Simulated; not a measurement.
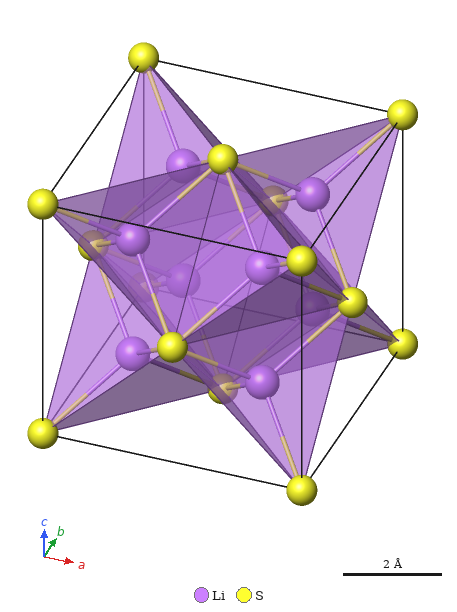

The starting point is a symmetric starting cell of Li2S. Style: polyhedral. Shown: the conventional cell (4 times the calculation's cell), from a free direction. Lengths and directions refer to the drawn axes.

Computed with DFT PBE, scalar-relativistic, plane waves, PAW. Settings: plane-wave cutoff 420 eV; k-point mesh 8 × 8 × 8; occupations gaussian; smearing width 0.02 eV; no spin polarisation.

Now this is done to it. All lengths are scaled by +3.2 % (volume +9.9 %), the atoms keeping their fractional coordinates. No relaxation follows. The starting cell wasn't computed here and needn't be at equilibrium, so the pressure needn't be due to the change alone.

What is the effect?

Some distances before and after: Li–S 2.472 → 2.550 Å. The space group stays Fm-3m (No. 225). The pressure is −3.2 GPa (not all of it need come from the change, since the unchanged cell can be under pressure at this level too). All forces vanish by symmetry.

The changed structure in the same view:

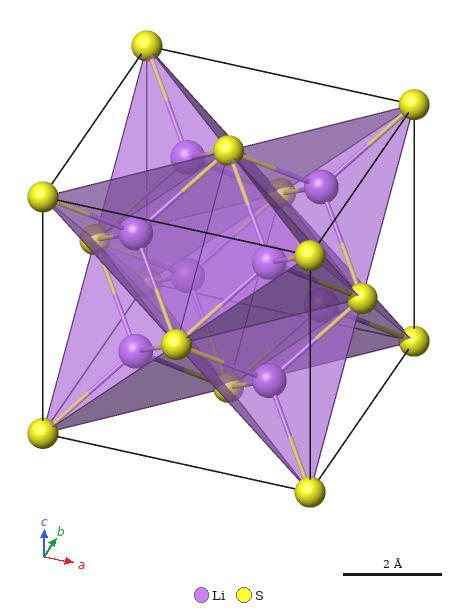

Timing: the PBE single point behind this (3 atoms in its input) needed 3.1 s (wall time) on one thread (processor not recorded). Command: `dft run input.yaml --threads 1 --pin off --max-ram 1331MiB --backend cpu --events-out ev --progress --plain --runs-dir out`. The program was a development build.
